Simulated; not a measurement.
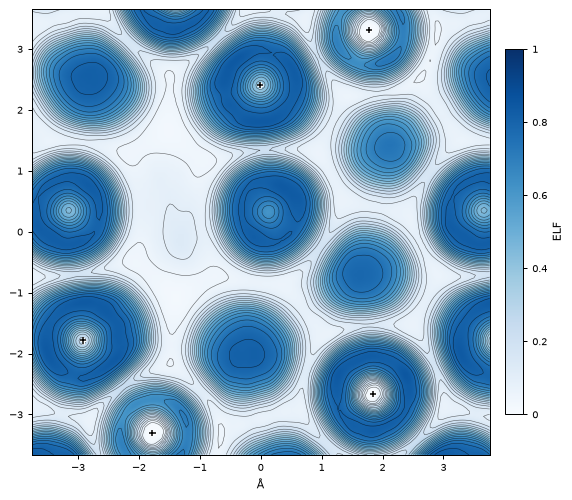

The electron localisation function on a plane through atoms (crosses mark nuclei in the plane).

Computed with DFT PBE, scalar-relativistic, plane waves, PAW.

Candidates:
A. Zn$_{16}$Se$_{15}$ (cell with a defect), a = 9.93 Å, b = 9.93 Å, c = 9.93 Å, α = 109.47°, β = 109.47°, γ = 109.47°. The program warned that a starting moment wasn't kept; spin-polarised, but the moments vanished.
B. Zr$_{7}$TiO$_{16}$ (cell with a defect), a = 6.82 Å, b = 7.38 Å, c = 7.38 Å, α = 90.58°, β = 116.25°, γ = 116.25°. Computed without spin polarisation.
C. Zr$_{7}$SiO$_{16}$ (cell with a defect), a = 6.82 Å, b = 7.38 Å, c = 7.38 Å, α = 90.58°, β = 116.25°, γ = 116.25°. 

Q: Which candidate gave the map?

A: Candidate B: Zr$_{7}$TiO$_{16}$ on the (001) plane of the calculation cell, which holds Ti, Zr and O. Ti–O (1.91 Å): the ELF peaks at about 0.85 in the valence shell of O, 0.6 Å from its nucleus, and is about 0.25 at the midpoint; no localised pair shows between them. Ti–O (2.01 Å): the ELF peaks at about 0.85 in the valence shell of O, 0.6 Å from its nucleus, and is about 0.25 at the midpoint (no shared electron pair shows on this line).

Time and hardware: 3 timed runs behind this (PBE relaxation; inputs of 24 to 31 atoms) needed 22 s to 15 min of wall time each, on 8 threads of Arm Neoverse V1 or Arm Neoverse V2. Launch command: `dft run input.yaml --threads 8 --pin off --max-ram 16384MiB --backend cpu --events-out ev --progress --plain --runs-dir out`. The hosts were shared with other jobs. The program was a development build.
